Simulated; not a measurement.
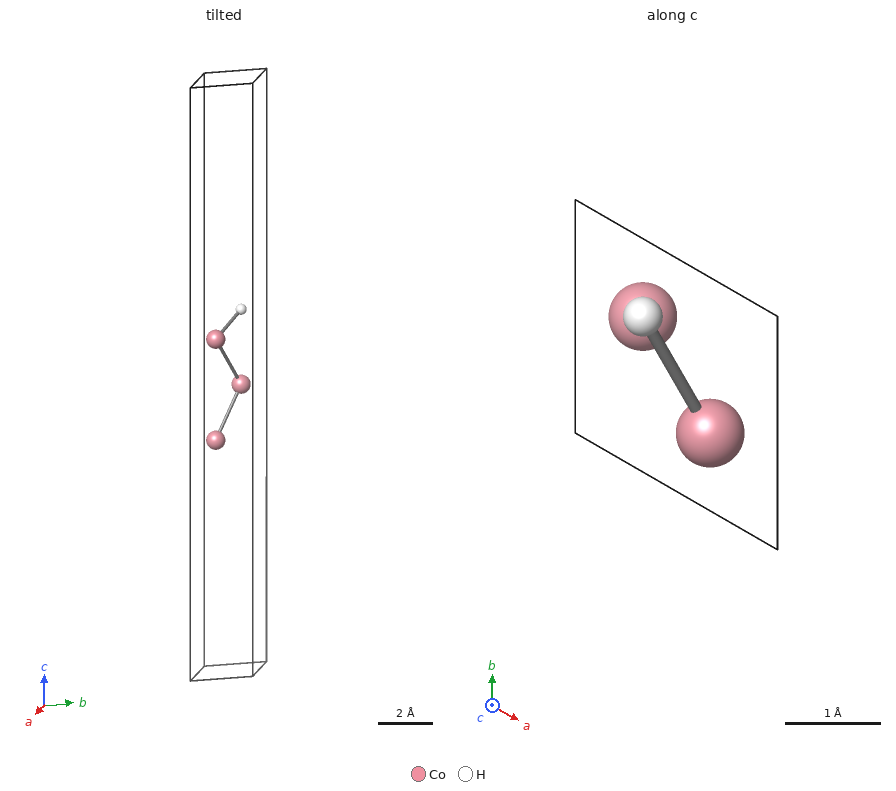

View slightly off an axis and along the c axis, drawn as a ball-and-stick model. Thin lines show the simulation cell, with boundary atoms drawn in all their periodic places.

The material is Co₃H. It has 4 atoms to the cell (3 Co, 1 H). The neighbours of H are three Co in a trigonal pyramidal arrangement at about 1.7 Å. The contacts within bonding distance build Co3H layers parallel to (001).

It goes back to a structure based on an entry of the Materials Project, from which, or from its relaxed cell, a slab was cut and an adsorbate added. The atoms were relaxed in a fixed cell with the program, DFT PBEsol, scalar-relativistic, plane waves, PAW, but for one held in place.

The PBEsol relaxation behind this (4 atoms in its input) took 19 min on one thread of Intel Xeon at 2.5 GHz (Skylake/Cascade Lake), with a peak memory of 0.58 GiB. The host was shared, and the program was a development build.
